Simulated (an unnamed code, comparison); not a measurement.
System: AgIn₅Se₈ (tetragonal P-42m), space group P-42m (No. 111).

Calculation (unnamed code): density functional and related methods for the ideal system with static nuclei, beside a published experiment.

- measurement temperature: 293 K

The measurement: single-crystal XRD; melt and slow-cooled single crystal.

Settings: LDA: 420 eV, k mesh 6×6×4, own relaxed cell; PBE: 420 eV, k mesh 6×6×4, own relaxed cell; PBE+D3(BJ): 420 eV, k mesh 6×6×4, own relaxed cell; PBEsol: 420 eV, k mesh 6×6×4, own relaxed cell; r2SCAN: 500 eV, k mesh 6×6×4, own relaxed cell.

Predict the angle Se–In(m)–Se by several levels of theory beside the measured value. The cases: LDA; PBE; PBE+D3(BJ); PBEsol; r2SCAN.

The measured value is 102.8 ± 0.4 °. About equally near: LDA; PBEsol; PBE+D3(BJ). From nearest to farthest: LDA 105.9 (+3.1); PBEsol 106.4 (+3.6); PBE+D3(BJ) 106.6 (+3.8); PBE 107.4 (+4.6); r2SCAN 107.7 (+4.9) (values in °). All levels lie above the measurement.

```json
{"source": "LDA", "bond angle (°)": "105.9"}
{"source": "PBE", "bond angle (°)": "107.4"}
{"source": "PBE+D3(BJ)", "bond angle (°)": "106.6"}
{"source": "PBEsol", "bond angle (°)": "106.4"}
{"source": "r2SCAN", "bond angle (°)": "107.7"}
{"source": "measured", "bond angle (°)": "102.8"}
```

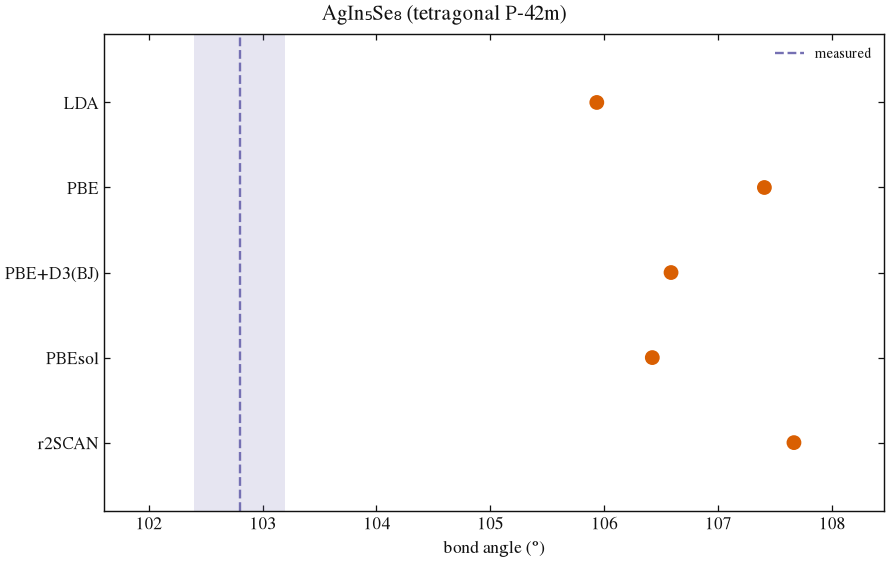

The band shows the stated uncertainty of the measurement.

Note: about the measurement and the calculation: same angle by connectivity: both Se are the kind bonded to Ag (Se2 in the model), identified from the start coordinates and not by closeness.

Wall-clock times with 14 atoms in the input, where recorded: PBE single point, 6.4 s; PBE cell relaxation (2 runs), 22 to 53 s each; LDA cell relaxation, 70 s; PBEsol cell relaxation, 80 s; PBE+D3(BJ) cell relaxation, 85 s; r2SCAN cell relaxation, 2.1 min. They ran on 8 threads of Intel Xeon Platinum 8581C (Emerald Rapids). This isn't a like-for-like benchmark. The hosts were shared with other jobs. The unnamed code was a development build.
